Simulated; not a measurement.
System: a (110) slab cut from MgO (Fm-3m), unrelaxed, ended by MgO planes, 16 atoms in the cell.

```cif
data_structure
_symmetry_space_group_name_H-M 'P 1'
_symmetry_Int_Tables_number 1
_cell_length_a 2.9728
_cell_length_b 4.2042
_cell_length_c 25.4049
_cell_angle_alpha 90.000
_cell_angle_beta 90.000
_cell_angle_gamma 90.000
_cell_volume 317.52
loop_
_atom_site_label
_atom_site_type_symbol
_atom_site_fract_x
_atom_site_fract_y
_atom_site_fract_z
_atom_site_occupancy
Mg1 Mg 0.50000 0.50000 0.29522 1
O1 O 0.50000 0.00000 0.29522 1
Mg2 Mg 0.00000 0.00000 0.35373 1
O2 O 0.00000 0.50000 0.35373 1
Mg3 Mg 0.50000 0.50000 0.41224 1
O3 O 0.50000 0.00000 0.41224 1
Mg4 Mg 0.00000 0.00000 0.47075 1
O4 O 0.00000 0.50000 0.47075 1
Mg5 Mg 0.50000 0.50000 0.52925 1
O5 O 0.50000 0.00000 0.52925 1
Mg6 Mg 0.00000 0.00000 0.58776 1
O6 O 0.00000 0.50000 0.58776 1
Mg7 Mg 0.50000 0.50000 0.64627 1
O7 O 0.50000 0.00000 0.64627 1
Mg8 Mg 0.00000 0.00000 0.70478 1
O8 O 0.00000 0.50000 0.70478 1
```

DFT r2SCAN, scalar-relativistic, plane waves, PAW, no spin polarisation, 9×6×1 k mesh, Gaussian smearing of 0.05 eV.

What does the potential across the slab give for the band edges against vacuum?

From the vacuum level at the right face the ionisation potential is 4.31 eV and the electron affinity 2.18 eV; the left face gives the same. The slab's gap, their difference before rounding, is 2.13 eV. The two vacuum levels agree, so the slab has no net dipole along its normal. The outermost atoms are 10.4 Å apart, which leaves 15.0 Å of vacuum in a cell 25.4 Å high.

The atoms aren't at rest in this cell (largest force 1.3 eV/Å), so the relaxed material can differ.

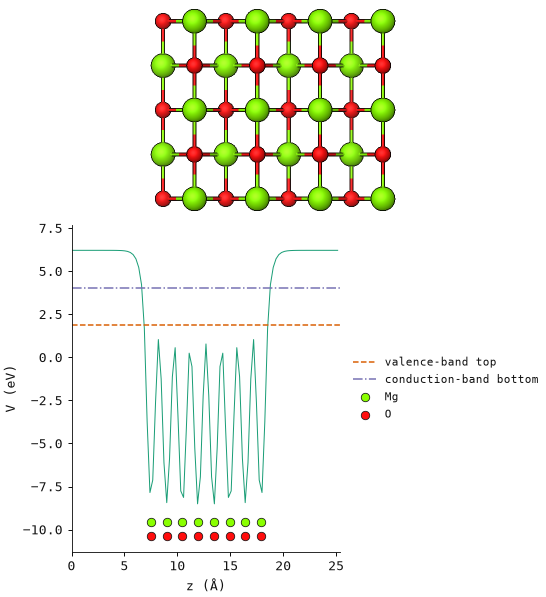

Plane-averaged electrostatic potential energy of an electron across the slab; circles at the bottom mark the heights of the atoms. The structure is drawn too.

Cost: the r2SCAN single point behind this (16 atoms in its input) took 62 s of wall time on 2 threads of Arm Neoverse V2, with a peak memory of 1.3 GiB. Command: `dft run input.yaml --threads 2 --pin off --max-ram 5120MiB --backend cpu --events-out ev --progress --plain --runs-dir out`. The host was shared, and the program was a development build.
